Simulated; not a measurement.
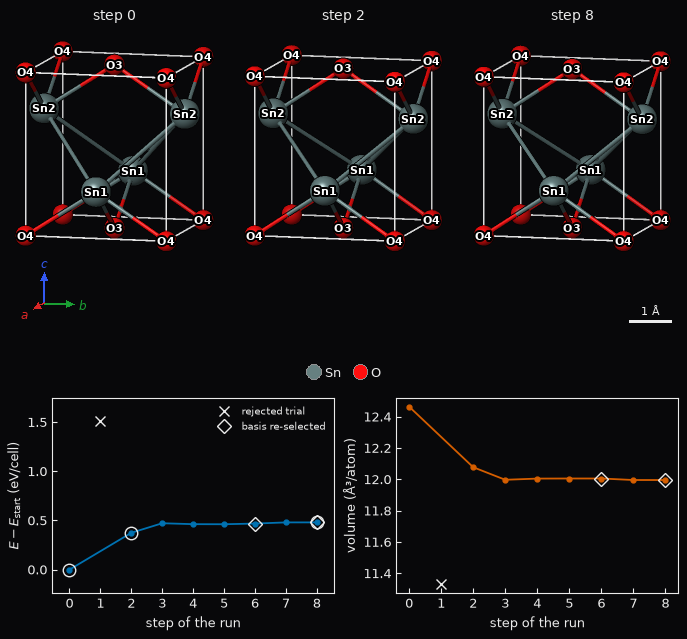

Frames of a relaxation of crystalline SnO (set up in P4/nmm), marked on the history of the run. Style: ball-and-stick. Shown: the cell of the calculation, slightly off an axis.

These are results of DFT PBE, scalar-relativistic, plane waves, PAW; settings changed, not measurements.

The input:
```yaml
crystal:
  lattice:
    - [3.5283178211, 0.0, 0.0]
    - [0.0, 3.5283178211, 0.0]
    - [0.0, 0.0, 4.0049028831]
  atoms:
    - { symbol: Sn, position: [0.0, 0.5, 0.284650059] }
    - { symbol: Sn, position: [0.5, 0.0, 0.715349941] }
    - { symbol: O, position: [0.5, 0.5, 0.0] }
    - { symbol: O, position: [0.0, 0.0, 0.0] }
basis:
  ecutwfc: 420
  ecutrho_ratio: 12
kpoints:
  mp_grid: { grid: [12, 12, 10] }
hamiltonian:
  xc: pbe
scf:
  occupations: { method: gaussian, width: 0.15 }
  n_extra_bands: 2
output:
  forces: true
  eigenvalues: true
  stress: true
relax:
  adjacent_minimum: "off"
  f_tol: 0.008
  max_steps: 50
  cell: { stress_tol: 0.08, p_target: 50.0 }
```

Run as
```bash
dft run input.yaml --threads 1 --pin off --max-ram 2560MiB --backend cpu --events-out ev --progress --plain --runs-dir out
```

> What happens along the run?

The energy rises by 0.481 eV per cell of the calculation in 5 accepted moves (8 points after the start). With the target pressure of 50 GPa, the enthalpy E + pV changes by −0.104 eV per cell of the calculation. Largest force component: 1.2 eV/Å at the start, 0.00058 eV/Å at the end. Pressure: 44.00 GPa at the start and 50.00 GPa at the end. The line search rejected the trial step at point 1 of the run, counted from 0. At 2 points the geometry stayed and the basis and grid were re-selected for the new cell (energy shift of 6.9 meV per cell of the calculation at most each time). The largest moves relative to the cell, 0.056 Å, are those of Sn1 and Sn2. Sn2 goes along −c. O stays in place. The drawn cell changes as follows: a = b 3.528 → 3.509 Å (−0.6 %), c 4.005 → 3.897 Å (−2.7 %); the volume changes by −3.8 %. Near-neighbour distances that change, for instance: Sn1–Sn2 3.033 → 2.934 Å, Sn1–O3 2.100 → 2.106 Å. The space group stays P4/nmm (No. 129). The run took 86 s on 1 thread of Intel(R) Xeon(R) Platinum 8488C (Sapphire Rapids) (shared host), peak memory 0.59 GiB. From step 0 to 2: Sn atoms move most (0.05 Å), volume −3.1 %, energy +0.375 eV per cell of the calculation. From step 2 to 8: volume −0.7 %, energy +0.106 eV per cell of the calculation.

| step | E − E(0), meV/atom | largest force component, eV/Å | pressure, GPa | volume, Å³/atom | note |
| --- | --- | --- | --- | --- | --- |
| 0 | 0.00 | 1.1643 | 44.00 | 12.464 |  |
| 1 | 376.81 | 1.5128 | 64.98 | 11.329 | rejected |
| 2 | 93.64 | 0.0313 | 48.25 | 12.078 |  |
| 3 | 117.95 | 0.0103 | 50.18 | 11.997 |  |
| 4 | 115.59 | 0.0094 | 50.00 | 12.005 |  |
| 5 | 115.41 | 0.0001 | 50.00 | 12.006 |  |
| 6 | 117.13 | 0.0001 | 49.80 | 12.006 | same geometry, new basis |
| 7 | 120.09 | 0.0007 | 50.00 | 11.996 |  |
| 8 | 120.13 | 0.0006 | 50.00 | 11.996 | same geometry, new basis |
